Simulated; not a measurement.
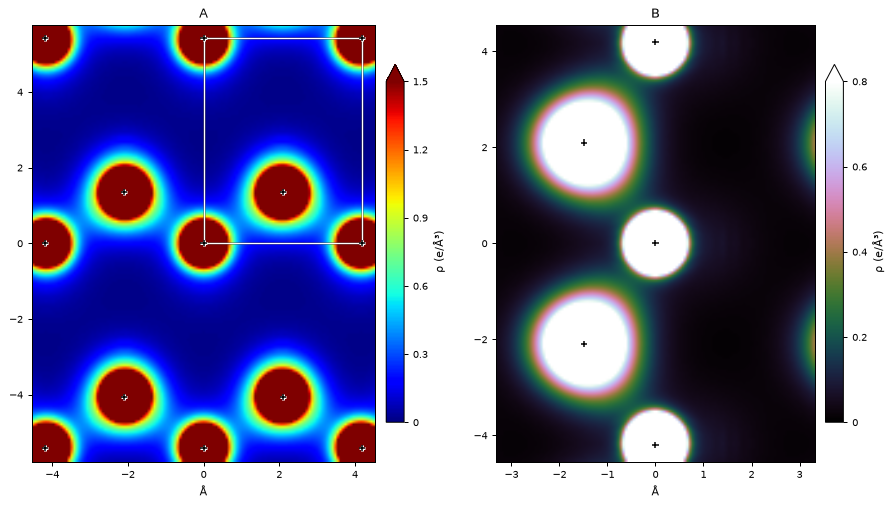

The valence pseudo-density of 2 systems, each on a plane through atoms (crosses mark nuclei in the plane).

Computed with DFT PBEsol, scalar-relativistic, plane waves, PAW.

System 1: ZnSe, the (010) plane of the conventional cell. Space group I-4m2; changed on purpose from its base cell (strained and moved within a subgroup); computed pressure about −4 GPa in this cell.

```
Zn Se
1.0
     2.96367   -2.96367    0.00000
     2.96367    2.96367    0.00000
     0.00000    0.00000    5.41726
Zn Se
2 2
Direct
  0.00000 0.00000 0.00000
  0.50000 0.50000 0.50000
  0.50000 0.00000 0.25000
  0.00000 0.50000 0.75000
```

System 2: MgSe, the (101) plane of the conventional cell. Space group F-43m; changed on purpose from its base cell (Zn replaced by Mg, lengths x 1.047, strained and moved within the space group).

```xyz
8
Lattice="5.9336 0.0000 0.0000 0.0000 0.0000 -5.9336 0.0000 5.9336 0.0000" Properties=species:S:1:pos:R:3 pbc="T T T"
Mg    2.9668    0.0000   -2.9668
Mg    0.0000    2.9668   -2.9668
Mg    0.0000    0.0000    0.0000
Mg    2.9668    2.9668    0.0000
Se    4.4502    1.4834   -4.4502
Se    1.4834    4.4502   -4.4502
Se    1.4834    1.4834   -1.4834
Se    4.4502    4.4502   -1.4834
```

Question: Which map belongs to which system?

Answer: Panel A is system 1, ZnSe: the plane holds Zn and Se. Zn–Se (2.50 Å): the density is about 0.43 e/Å³ at the midpoint. Panel B is system 2, MgSe: the plane holds Mg and Se. Mg–Se (2.57 Å): the density is about 0.35 e/Å³ at the midpoint.

Time and hardware: of two timed runs behind this (PBEsol single point; inputs of 2 atoms), the shorter took 3.4 s of wall time and the longer 8 s, on one thread (processor not recorded). Launch command: `dft run input.yaml --threads 1 --pin off --max-ram 1331MiB --backend cpu --events-out ev --progress --plain --runs-dir out`. The program was a development build.
